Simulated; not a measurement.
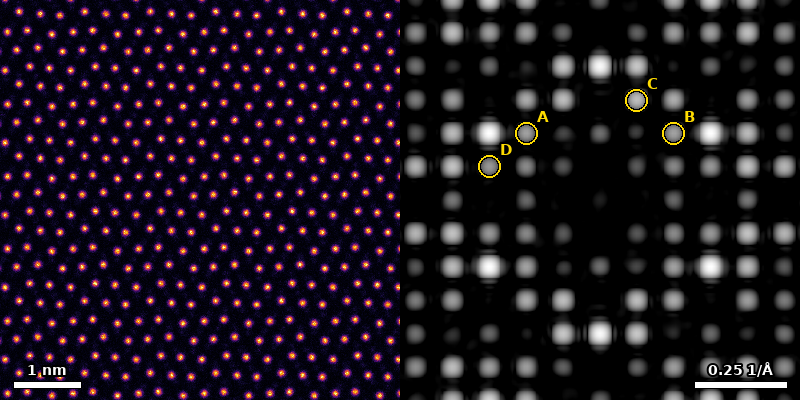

Dark-field STEM-like image of Zr₃N₄ (Pnma, No. 62) along [010]. The image is simulated as a sum over atoms of Z^1.7, blurred by a 0.79 Å probe (no channelling). Shot noise was added. Atomic positions: the geometry relaxed with DFT PBE, scalar-relativistic, plane waves, PAW.

The right panel is the modulus of the image's Fourier transform on a logarithmic scale.

a = 9.837 Å, b = 3.288 Å, c = 10.842 Å, α = 90.00°, β = 90.00°, γ = 90.00°

Q: Index the marked spots and give their plane spacings (the zone axis points at the viewer; indices equivalent by symmetry, or all signs reversed, are as good).

A: (-2 0 -2), d = 3.64 Å; B: (2 0 -2), d = 3.64 Å; C: (1 0 -3), d = 3.39 Å; D: (-3 0 -1), d = 3.14 Å. A and B enclose 96°, and every spot obeys the zone law hu + kv + lw = 0 for [010].

The PBE cell relaxation behind this (28 atoms in its input) needed 1.9 min on 4 threads of AMD EPYC 9R45 (Zen 5), with a peak memory of 2.5 GiB. The host was shared, and the program was a development build.
